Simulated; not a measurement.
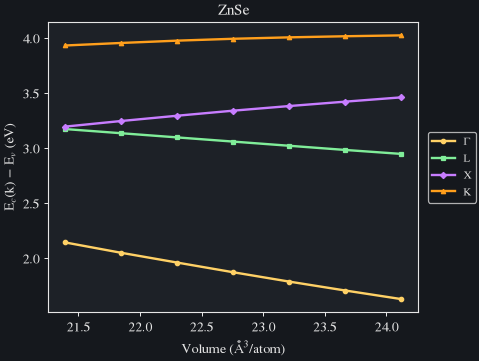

Lowest conduction level at each named k point, counted from the valence-band top at Γ.

System: zincblende ZnSe, space group F-43m (No. 216), 2 atoms in the primitive cell. The cell is scaled uniformly. Method: r2SCAN, all-electron LAPW, no spin polarisation, no spin-orbit coupling, 8×8×8 k mesh, Fermi-Dirac smearing of 0.05 eV.

How does each level move from 21.39 Å³/atom to 24.12 Å³/atom?

Γ falls by 0.51 eV, L falls by 0.22 eV, X rises by 0.26 eV and K rises by 0.10 eV.

Which of these conduction levels is lowest, and does that change?

The lowest is the one at Γ, over the whole range, so among these points the gap stays direct.

What are the deformation potentials dE/d ln V?

Straight lines against ln V have slopes of −4.3 eV at Γ, −1.9 eV at L, +2.2 eV at X and +0.8 eV at K.

The values:
| volume | Γ (eV) | L (eV) | X (eV) | K (eV) | pressure (GPa) |
| --- | --- | --- | --- | --- | --- |
| 21.39 Å³/atom | 2.14 | 3.17 | 3.20 | 3.93 | 4.6 |
| 21.85 Å³/atom | 2.05 | 3.14 | 3.25 | 3.96 | 2.9 |
| 22.30 Å³/atom | 1.96 | 3.10 | 3.30 | 3.98 | 1.3 |
| 22.76 Å³/atom | 1.87 | 3.06 | 3.34 | 3.99 | 0.0 |
| 23.21 Å³/atom | 1.79 | 3.02 | 3.38 | 4.01 | −1.3 |
| 23.67 Å³/atom | 1.71 | 2.98 | 3.42 | 4.02 | −2.4 |
| 24.12 Å³/atom | 1.63 | 2.95 | 3.46 | 4.03 | −3.4 |

Spin-orbit coupling is left out, which matters for Se. LDA, GGA and most meta-GGA functionals understate gaps.

Wall times with 2 atoms in the input: r2SCAN single point (6 runs), 29 to 33 s each; r2SCAN band structure, 43 s. They ran on one thread of Intel Xeon at 2.5 GHz (Skylake/Cascade Lake). Launch command: `dft run input.yaml --threads 1 --pin off --max-ram 3072MiB --backend cpu --events-out ev --progress --plain --runs-dir out`. The times give a sense of scale, and aren't a controlled comparison. The hosts were shared, and the program was a development build.
